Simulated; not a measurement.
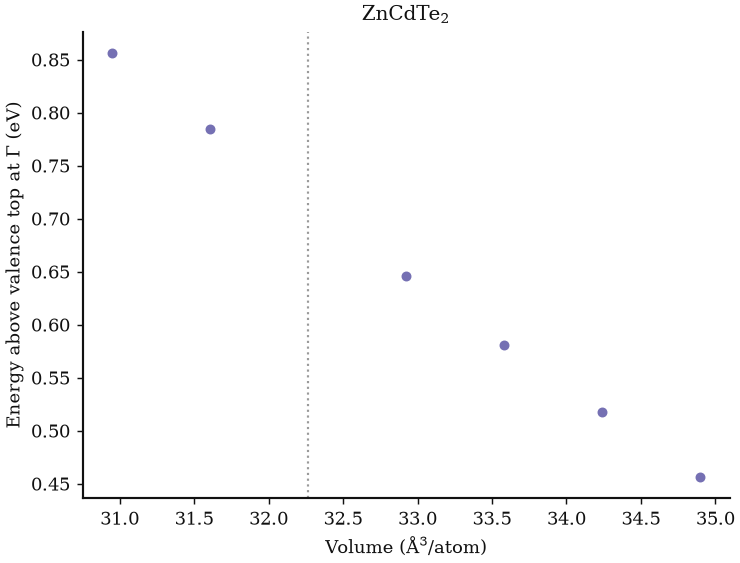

Lowest conduction level at Γ, counted from the valence-band top at Γ. One run is left out (dotted line).

System: ZnCdTe$_{2}$, space group R3m (No. 160), 4 atoms in the primitive cell. The cell is scaled at fixed shape and fractional positions. At 32.92 Å³/atom, a = 4.533 Å, c = 22.200 Å (hexagonal axes). PBE, built-in PAW, no spin polarisation, no spin-orbit coupling, 7×7×7 k mesh, 420 eV cutoff, Fermi-Dirac smearing of 0.05 eV.

| volume | Γ (eV) | pressure (GPa) |
| --- | --- | --- |
| 30.95 Å³/atom | 0.86 | 2.6 |
| 31.61 Å³/atom | 0.78 | 1.6 |
| 32.92 Å³/atom | 0.65 | −0.1 |
| 33.58 Å³/atom | 0.58 | −0.8 |
| 34.24 Å³/atom | 0.52 | −1.5 |
| 34.90 Å³/atom | 0.46 | −2.0 |

Q: Estimate the values at 32.27 Å³/atom.

A: A fit through the other points against the logarithm of the volume gives 0.72 eV at Γ (a straight line). The run itself gives 0.71 eV, within 0.01 eV of the estimate.

Q: What is the deformation potential dE/d ln V?

A: A straight line against ln V has a slope of −3.3 eV at Γ.

Spin-orbit coupling is left out, which matters for Te. LDA, GGA and most meta-GGA functionals understate gaps. The cell comes from a database of computed structures, and whether it is the stable form of this composition wasn't checked. A mesh with an odd division misses points of the zone boundary, where a smaller gap can lie.

Time and hardware: 7 timed runs behind this (PBE single point; inputs of 4 atoms) needed 6.5 to 11 s of wall time each (median 7.7 s), on 2 threads of Intel Xeon Platinum 8488C (Sapphire Rapids). Launch command: `dft run input.yaml --threads 2 --pin off --max-ram 5120MiB --backend cpu --events-out ev --progress --plain --runs-dir out`. The hosts were shared with other jobs. The program was a development build.
